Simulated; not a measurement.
## Band-structure calculation, with input and output: Hf$_{2}$Si

Hf$_{2}$Si (I4/mcm, 6 atoms in the cell), computed with DFT r2SCAN, scalar-relativistic, plane waves, PAW, no spin polarisation.

The structure comes from a database or a generator, so it may or may not be a known phase.

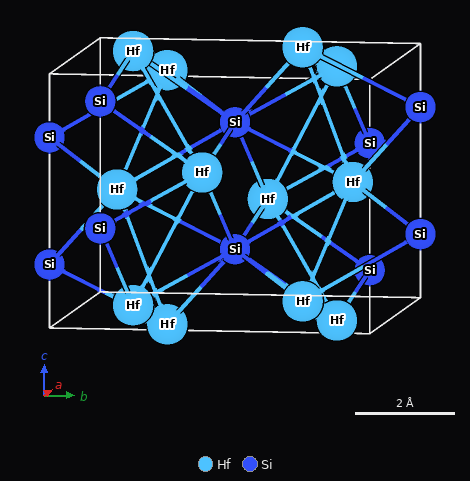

Figure 1. The structure as given in the input (ball-and-stick view of the cell 2 times as large as that of the calculation, set on its symmetry axes, seen at an oblique angle).

## Input
```yaml
crystal:
  lattice:
    - [-3.2918787579, 3.2918787579, 2.5965750981]
    - [3.2918787579, -3.2918787579, 2.5965750981]
    - [3.2918787579, 3.2918787579, -2.5965750981]
  atoms:
    - { symbol: Hf, position: [0.3431026418, 0.1568973582, 0.5] }
    - { symbol: Hf, position: [0.8431026418, 0.3431026418, 0.1862052835] }
    - { symbol: Hf, position: [0.6568973582, 0.8431026418, 0.5] }
    - { symbol: Hf, position: [0.1568973582, 0.6568973582, 0.8137947165] }
    - { symbol: Si, position: [0.25, 0.25, 0.0] }
    - { symbol: Si, position: [0.75, 0.75, 0.0] }
basis:
  ecutwfc: 500
kpoints:
  mp_grid: { grid: [10, 10, 10] }
  band_path:
    path:
      - [[0.0, 0.0, 0.0], [0.0, 0.0, 0.5], [-0.5, 0.5, 0.5], [0.0, 0.0, 0.0], [0.40554431, 0.40554431, -0.40554431]]
      - [[-0.40554431, 0.59445569, 0.40554431], [-0.5, 0.5, 0.5]]
      - [[0.0, 0.0, 0.5], [0.25, 0.25, 0.25], [0.0, 0.5, 0.0], [0.0, 0.0, 0.0]]
    npoints: 14
hamiltonian:
  xc: r2scan
scf:
  occupations: { method: gaussian, width: 0.1 }
  n_extra_bands: 15
output:
  forces: true
  stress: true
  eigenvalues: true
  populations: true
  dos: { projected: true, de: 0.02, nscf_kmesh: { grid: [12, 12, 12] } }
  bader: true
  write_density: true
  write_potential: true
  elf: true
  volumetric_format: npy
```

Launched with:
```bash
dft run input.yaml --threads 1 --pin off --max-ram 2560MiB --backend cpu --events-out ev --progress --plain --runs-dir out
```

## Output
```
scf.n_extra_bands = 15 over 56 filled bands (N_el = 112.0): the run solves 71 bands
Engine: dft, x86_64-unknown-linux-gnu
Pseudopotentials: kind: paw
Pseudopotential: Hf, paw, valence charge 26, recommended cutoff 500 eV (meta_gga), Hf.paw
Pseudopotential: Si, paw, valence charge 4, recommended cutoff 500 eV (meta_gga), Si.paw
Functional definition: r2SCAN
  parameter k0 = 0.174
  parameter k1 = 0.065
  parameter a1 = 4.9479
  exchange = r2scan_x(k0 = k0, k1 = k1, a1 = a1)
  correlation = r2scan_c
Crystal: 6 atoms, lattice volume = 112.551 Å³
Basis set: ecut = 500 eV, 2897 PW (Γ), exchange–correlation on 160×160×160 points (64 copies of the dense FFT grid, shifted against one another)
Bands: 71, of which v1, the nominal top of the filled ones, is band 56 counted from 1 (55 counted from 0)
Symmetry: 16 space group operations
Space group: I4/mcm (ITA 140), of the structure as read, at distance tolerance 4.8e-5 Å
k-points: 102 of 1000
Non-local potential: Hf, projectors of the file, l = 0: 3, l = 1: 2, l = 2: 2, l = 3: 3
Non-local potential: Si, projectors of the file, l = 0: 2, l = 1: 2, l = 2: 2
PAW form: soft (Blöchl's): semilocal exchange-correlation on the pseudo side does not see the compensation charge
PAW frozen core: Hf, regenerated for the run's functional (the file was generated under x = pbe(κ = 0.804, μ = 0.2195149727645171), c = pbe(β = 0.06672455060314922))
PAW frozen core: Si, regenerated for the run's functional (the file was generated under x = pbe(κ = 0.804, μ = 0.2195149727645171), c = pbe(β = 0.06672455060314922))
PAW one-centre angular grid: Hf, 974 points (default); XC on 160 Gauss nodes
PAW one-centre angular grid: Si, 302 points (default); XC on 160 Gauss nodes
Initial density: superposition of atomic densities (neutral atoms: chi_scale 0, normalization atom), corrected by the library's trained network
Initial wavefunctions: pseudopotential atomic-orbital guess
Functional: x = r2scan, c = r2scan; τ floored in thin density (d = 2e-4 eV/Å³)
SCF iter   1: F=—  HF=-64215.070270 eV  |F-HF|=—  |Δ(HF+E_count)|=         —  Δρ=8.35e-3  dr2=4.54e-2  dr2_τ=1.08e-1  ethr=1.77e-3  ⟨swp⟩=5.0  Hψ=23811  notcnv=0  defer=91
preconditioner: auto → Kerker (q_TF=auto, 2.726 Å⁻¹)  [metal: Δε(μ)=0.019 eV  Ē_g=18.421 eV  σ=0.100 eV  W_gap=0.11  n_scr=38 (ndim 8)  ℏωp=35.7 eV  f_vac=0.000  D(μ)=2.19/eV (n_scr^D=12)]
SCF iter   2: F=—  HF=-64215.119810 eV  |F-HF|=—  |Δ(HF+E_count)|=   4.95e-2  Δρ=3.83e-3  dr2=1.77e-2  dr2_τ=3.21e-3  ethr=4.05e-5  ⟨swp⟩=2.0  Hψ=14734  notcnv=0  defer=872
SCF iter   3: F=—  HF=-64215.117375 eV  |F-HF|=—  |Δ(HF+E_count)|=   2.43e-3  Δρ=3.09e-3  dr2=1.01e-2  dr2_τ=4.67e-4  ethr=1.58e-5  ⟨swp⟩=2.0  Hψ=9244  notcnv=0  defer=872
SCF iter   4: F=—  HF=-64215.118688 eV  |F-HF|=—  |Δ(HF+E_count)|=   1.31e-3  Δρ=4.29e-4  dr2=1.30e-4  dr2_τ=2.57e-5  ethr=8.98e-6  ⟨swp⟩=2.5  Hψ=10464  notcnv=0  defer=872
SCF iter   5: F=—  HF=-64215.118687 eV  |F-HF|=—  |Δ(HF+E_count)|=   7.40e-7  Δρ=1.37e-4  dr2=2.62e-5  dr2_τ=1.84e-6  ethr=1.16e-7  ⟨swp⟩=2.0  Hψ=12080  notcnv=0  defer=872
SCF iter   6: F=—  HF=-64215.118699 eV  |F-HF|=—  |Δ(HF+E_count)|=   1.23e-5  Δρ=4.51e-5  dr2=2.26e-6  dr2_τ=1.72e-7  ethr=2.34e-8  ⟨swp⟩=2.0  Hψ=11746  notcnv=0  defer=872
SCF iter   7: F=—  HF=-64215.118700 eV  |F-HF|=—  |Δ(HF+E_count)|=   1.33e-7  Δρ=1.20e-5  dr2=2.25e-7  dr2_τ=8.86e-9  ethr=2.02e-9  ⟨swp⟩=2.0  Hψ=12079  notcnv=0  defer=872
SCF iter   8: F=-64215.118700 eV  HF=-64215.118700 eV  |F-HF|=1.08e-8  |Δ(HF+E_count)|=   4.87e-8  Δρ=3.00e-6  dr2=9.38e-9  dr2_τ=8.86e-10  ethr=8.93e-11  ⟨swp⟩=12.5  Hψ=49199  notcnv=0
SCF 1 converged in 8 iterations: F = -64215.118700 eV  dr2 = 9.38e-9
  greatest PAW one-centre occupation: 0.998 electrons in one spin orbital (limit 2), on the Hf atom at site 2 (counted from 0), in its partial waves of l = 3
```

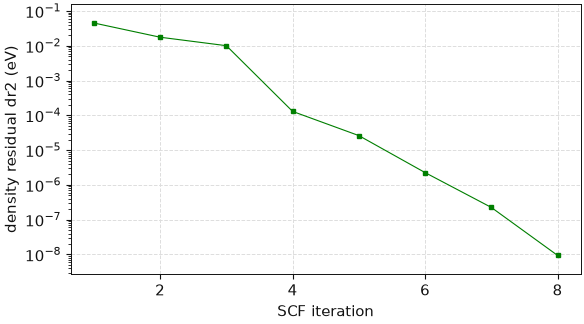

Figure 2. Convergence of the self-consistent field: density residual dr2 against the SCF iteration. The residual falls at every step.

```
NSCF: frozen V_eff on 115 k-points
NSCF: frozen V_eff on 163 k-points
SCF converged after 8 iterations
Free energy (F): -64215.118700 eV
Harris-Foulkes:  -64215.118700 eV  (|F-HF|=1.08e-8)
Internal energy: -64215.108066 eV  (E = F + TS)
E sigma→0 (E₀):  -64215.113383 eV
Entropy (-TS):   -0.010634 eV (-1.772 meV/atom)
Fermi energy:    18.014984 eV
--- Per-component energies (eV) ---
  E_band       = 31.901155
  E_kinetic    = 1778.216804
  E_local      = -22268.218274  (includes V_loc(G=0)·N_el)
  E_nonlocal   = -4946.020445
  E_hartree    = 10499.760911
  E_xc         = -1238.786246
  E_vxc        = -1275.978235  (∫ρ·V_xc dr)
  E_paw        = -28845.947511  (= ΣΔE_a)
  E_vpaw       = 5682.844698  (= ΣTr[D̂ρ^β])
  E_aug_tail   = 0.000004  (compensation charges beyond the density's cutoff)
  E_vtau       = 61.538595  (kinetic-family band-sum trace: ∫τ·v_τ [+ j·A + Jᵃ·Aᵃ] dr)
  E_ewald      = -19195.246531
  E_core_change = 1.133221  (= ΣΔE_core)
  E_smearing   = -0.010634  (= −TS)
  E_closure    = -0.000000  (closes the sum)
  Σ components = -64215.118700   (vs F -64215.118700, Δ=0.00e0)
--- Forces (eV/Å), atoms counted from 1 ---
  atom   1  Hf    -0.03083873     0.03083873     0.00000000
  atom   2  Hf     0.03083873     0.03083873    -0.00000000
  atom   3  Hf     0.03083873    -0.03083873     0.00000000
  atom   4  Hf    -0.03083873    -0.03083873     0.00000000
  atom   5  Si    -0.00000000     0.00000000     0.00000000
  atom   6  Si     0.00000000     0.00000000     0.00000000
  max |Σ_I F_I| component: 1.39e-17 eV/Å
--- Stress (GPa, compression-positive) ---
       -1.694903      -0.000000       0.000000
       -0.000000      -1.694903       0.000000
       -0.000000       0.000000      -1.914998
  P = ⅓ Tr σ = -1.7683 GPa (-17.683 kbar)
--- Band table (eV; the first three rows and the last of 102) ---
  k-point 0: bands = ["-45.2204", "-45.1854", "-45.1472", "-45.1472", "-13.4662", "-13.4566", "-13.3391", "-13.3391", "-13.3185", "-13.3185", "-13.2121", "-13.1850", "-13.1845", "-12.8859", "-12.8760", "-12.8760", "6.2977", "6.3490", "6.3537", "6.3549", "6.3558", "6.3625", "6.3625", "6.3652", "6.3670", "6.3670", "6.3721", "6.3721", "6.3764", "6.3774", "6.3795", "6.3851", "6.3860", "6.3875", "6.3875", "6.3896", "6.3919", "6.3950", "6.3950", "6.4031", "6.4185", "6.4185", "6.4225", "6.4225", "6.8867", "11.7189", "13.7236", "14.2118", "14.5477", "14.5477", "16.4608", "16.4608", "16.6093", "16.6093", "16.8411", "17.0116", "20.1725", "20.2445", "20.2665", "20.7290", "20.7290", "20.8260", "20.8260", "21.6419", "22.6479", "23.5451", "24.0156", "24.0480", "25.0398", "25.1561", "25.1561"]
  k-point 1: bands = ["-45.2192", "-45.1852", "-45.1485", "-45.1472", "-13.4632", "-13.4609", "-13.3388", "-13.3381", "-13.3261", "-13.3187", "-13.2082", "-13.1889", "-13.1612", "-12.8895", "-12.8892", "-12.8762", "6.3049", "6.3495", "6.3529", "6.3549", "6.3561", "6.3610", "6.3628", "6.3635", "6.3689", "6.3699", "6.3701", "6.3720", "6.3765", "6.3772", "6.3787", "6.3848", "6.3867", "6.3882", "6.3893", "6.3898", "6.3918", "6.3943", "6.3945", "6.4034", "6.4172", "6.4185", "6.4214", "6.4226", "6.9486", "11.7583", "13.6050", "13.6738", "14.6701", "15.0100", "16.4030", "16.4478", "16.4861", "16.6294", "16.8709", "17.0549", "19.7773", "20.2395", "20.3017", "20.4705", "20.6028", "20.8695", "21.4337", "21.9120", "22.8642", "23.4668", "23.9933", "24.0416", "24.7739", "24.8486", "25.1187"]
  k-point 2: bands = ["-45.2162", "-45.1844", "-45.1524", "-45.1472", "-13.4741", "-13.4440", "-13.3744", "-13.3360", "-13.3191", "-13.3002", "-13.2118", "-13.1869", "-13.1141", "-12.9257", "-12.8992", "-12.8770", "6.3199", "6.3483", "6.3543", "6.3548", "6.3555", "6.3577", "6.3628", "6.3656", "6.3674", "6.3721", "6.3722", "6.3730", "6.3764", "6.3768", "6.3778", "6.3833", "6.3850", "6.3895", "6.3919", "6.3925", "6.3926", "6.3928", "6.3942", "6.4035", "6.4138", "6.4183", "6.4184", "6.4229", "7.1269", "11.8669", "12.9866", "13.3835", "14.8999", "15.3245", "16.2422", "16.4747", "16.5603", "16.6464", "16.8943", "16.9492", "19.4990", "20.0609", "20.1536", "20.2763", "20.4152", "21.1828", "22.3029", "22.3611", "23.1588", "23.3174", "23.8003", "24.0051", "24.3513", "24.5347", "24.8144"]
  k-point 101: bands = ["-45.1829", "-45.1737", "-45.1737", "-45.1701", "-13.5498", "-13.4728", "-13.4178", "-13.2585", "-13.2585", "-13.2185", "-13.1905", "-13.1205", "-13.0144", "-13.0144", "-12.9818", "-12.9818", "6.3395", "6.3541", "6.3562", "6.3562", "6.3589", "6.3589", "6.3603", "6.3663", "6.3714", "6.3748", "6.3778", "6.3778", "6.3814", "6.3814", "6.3863", "6.3870", "6.3887", "6.3887", "6.3911", "6.3919", "6.3919", "6.3931", "6.3960", "6.4009", "6.4009", "6.4026", "6.4077", "6.4123", "8.3813", "12.0819", "12.6736", "12.6736", "12.7886", "15.3791", "15.8921", "15.8921", "17.1214", "17.4906", "18.1137", "18.3584", "18.4215", "18.4215", "19.4402", "19.6068", "19.8510", "19.8510", "22.8239", "22.8398", "23.2280", "23.2280", "23.2283", "23.2283", "23.8864", "24.2939", "24.5494"]
--- Löwdin populations: 6 sites ---
  site symbol       q [e]
     0     Hf     25.7582
     1     Hf     25.7582
     2     Hf     25.7582
     3     Hf     25.7582
     4     Si      4.2688
     5     Si      4.2688
  spilling = 0.003835 (of n_electrons = 112.000000)
--- Bader charges: 6 sites ---
  site symbol  charge [e]  shift [e]
     0     Hf      0.8392     0.0001
     1     Hf      0.8392     0.0001
     2     Hf      0.8392     0.0001
     3     Hf      0.8392     0.0001
     4     Si     -1.6782     0.0002
     5     Si     -1.6788     0.0002
  estimated error of the sums over rays = 6.4e-4 e
```

## File bader_charges.tsv
```
# site	symbol	x_ang	y_ang	z_ang	partial_charge_e	electrons	volume_ang3	relative_density_drop	shared_charge_e	partial_wave_shift_e
# quadrature_error_electrons = 6.4e-4
0	Hf	1.0330	2.2589	0.0000	0.83924	71.16076	17.71	-	0.83924	0.00010
1	Hf	-1.0330	2.2589	2.5966	0.83923	71.16077	17.71	-	0.83923	0.00010
2	Hf	2.2589	1.0330	2.5966	0.83924	71.16076	17.71	-	0.83924	0.00010
3	Hf	4.3249	1.0330	0.0000	0.83923	71.16077	17.71	-	0.83923	0.00010
4	Si	0.0000	0.0000	1.2983	-1.67819	15.67819	20.85	-	-1.67819	0.00021
5	Si	0.0000	0.0000	3.8949	-1.67875	15.67875	20.85	-	-1.67875	0.00021
```

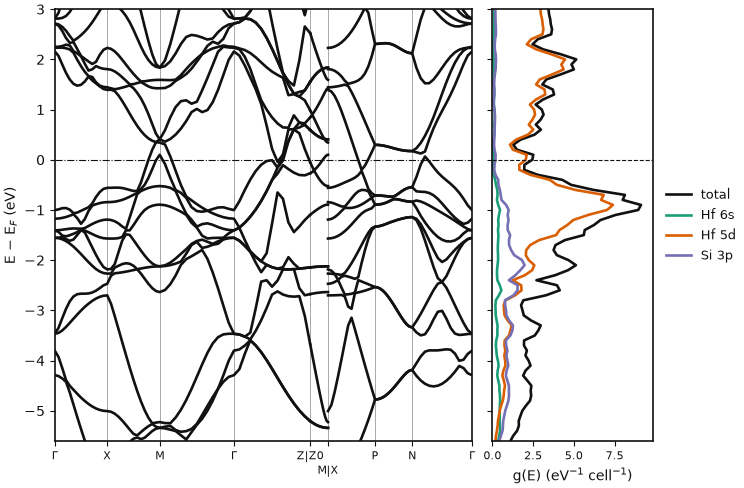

Figure 3. Band structure along Γ–X–M–Γ–Z|Z0–M|X–P–N–Γ and density of states (projected on Löwdin-orthogonalised atomic shells), with energies from the Fermi level. Bands cross the Fermi level: a metal at this level of theory.

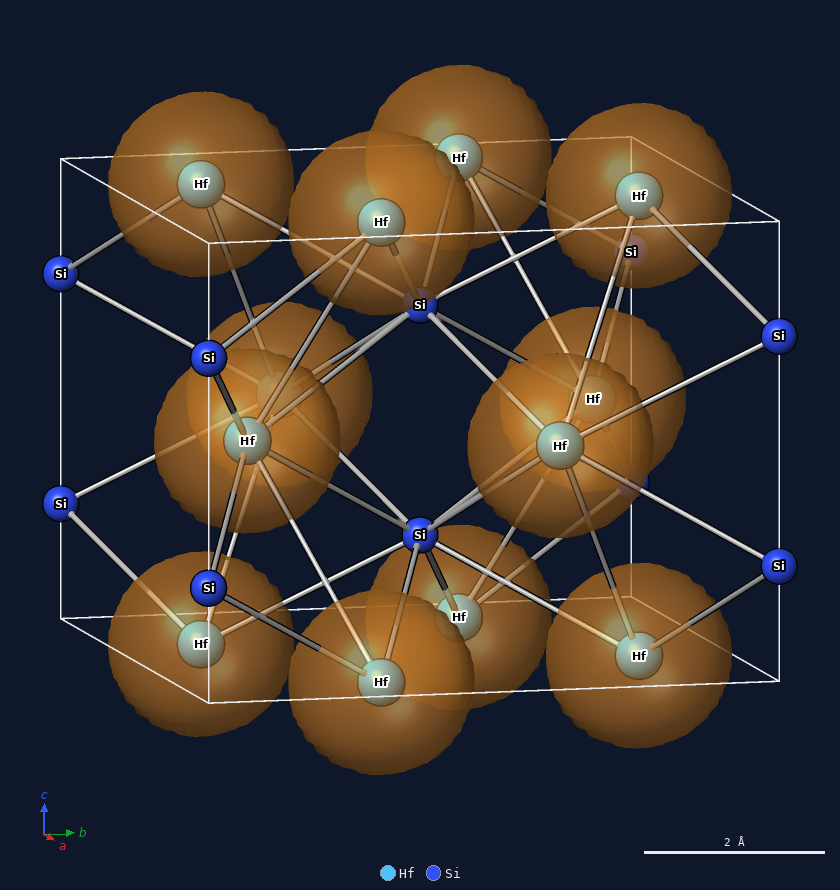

Figure 4. Isosurface of the valence charge density (pseudo) at 0.6 e/Å³ (orange), seen slightly off an axis. Sticks mark near contacts. The outline is the cell set on symmetry axes. At this value the density breaks into separate islands; it holds about 80 % of the electrons treated as valence (semicore included). It is pinched off along the Hf–Si (2.80 Å), Hf–Hf (2.92 Å) and Hf–Hf (3.12 Å) contacts. On the grid the lowest density along these lines, outside the cores, is 0.27 e/Å³ (Hf–Si, 2.80 Å), 0.21 e/Å³ (Hf–Hf, 2.92 Å) and 0.18 e/Å³ (Hf–Hf, 3.12 Å). The plotted fields are those of the smooth pseudo-waves, so they aren't physical inside the PAW spheres.

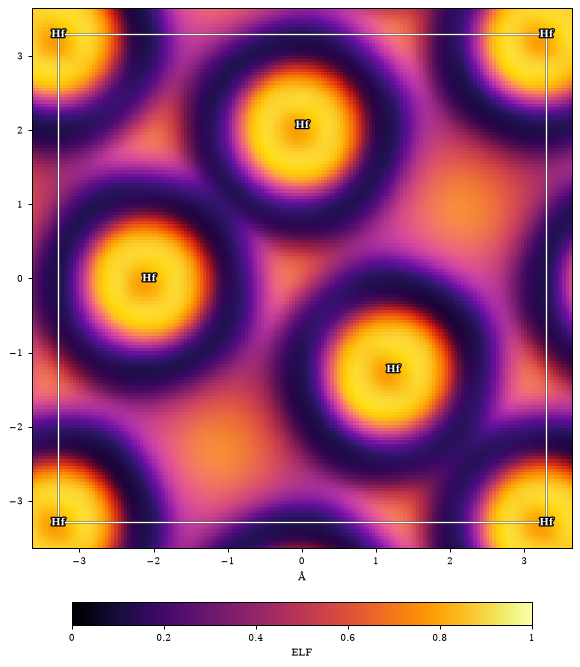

Figure 5. ELF on the (001) plane of the conventional cell. The section cuts through Hf sites. Hf–Hf (2.92 Å): the ELF is about 0.15 at the midpoint (no shared electron pair). The ELF has a maximum of about 0.60 in the space between the atoms. The strong features right at Hf lie inside the PAW spheres (semicore, d or f shells) and say nothing about bonding.

## Summary

```tsv
quantity	value
outcome	converged
space group (tolerance 0.01 Å)	I4/mcm (140)
electrons treated	112
free energy	−64215.1187 eV
Fermi energy	18.015 eV
gap on the k-point mesh	none (metallic)
pressure	−1.77 GPa
largest force (length of the vector)	0.044 eV/Å
hardware	1 thread of AMD EPYC (Zen 5), 32 GiB of memory available, shared host
wall time	1.7 min
peak memory	1.5 GiB
```

## Remarks

Spin–orbit coupling is left out, which matters for Hf.
